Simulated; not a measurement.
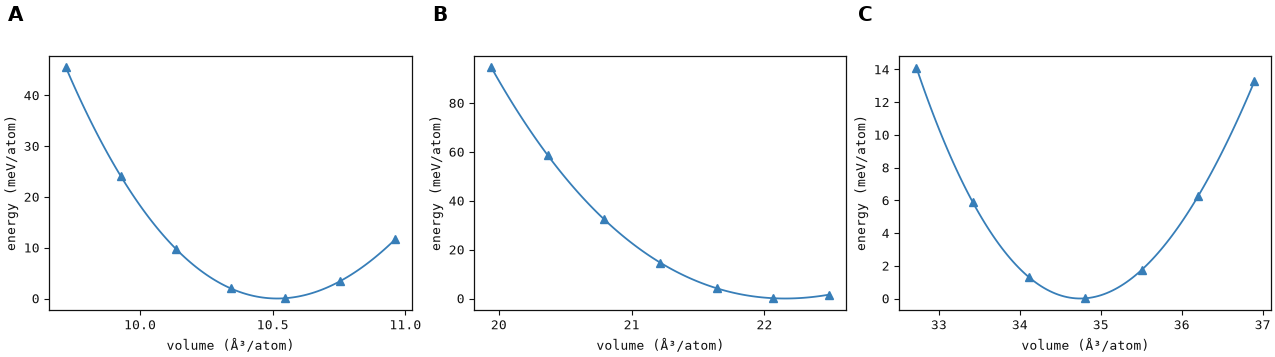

Each panel shows the energy against volume for one of these solids: SiC, P6_3mc (No. 186); Sn₂Ir, Fm-3m (No. 225); SnS, F-43m (No. 216).

How it was computed, with an electronic-structure code: all-electron LAPW DFT, no spin polarisation; energies at scaled volumes of the given cell, shape and fractions fixed, counted from the fit's minimum, third-order Birch-Murnaghan fit. Level: PBE.

### Which panel belongs to which solid?

A is SiC (energy from 0.06 meV/atom to 45.49 meV/atom, V0 10.52 Å³/atom, B0 212 GPa); B is Sn₂Ir (energy from 0.13 meV/atom to 94.57 meV/atom, V0 22.16 Å³/atom, B0 106 GPa); C is SnS (energy from 0.01 meV/atom to 14.12 meV/atom, V0 34.75 Å³/atom, B0 35 GPa).

For SiC, limits of the calculation: the atomic fractions, and in a volume scan the shape, are frozen while scaling, which makes layered, chain and framework solids too stiff.

Timing: 3 timed runs behind this (PBE equation of state; inputs of 2 to 4 atoms) took 43 to 71 s of wall time each, on 1 to 2 threads of various Arm Neoverse and Intel Xeon processors. The hosts were shared with other jobs. The program was a development build.
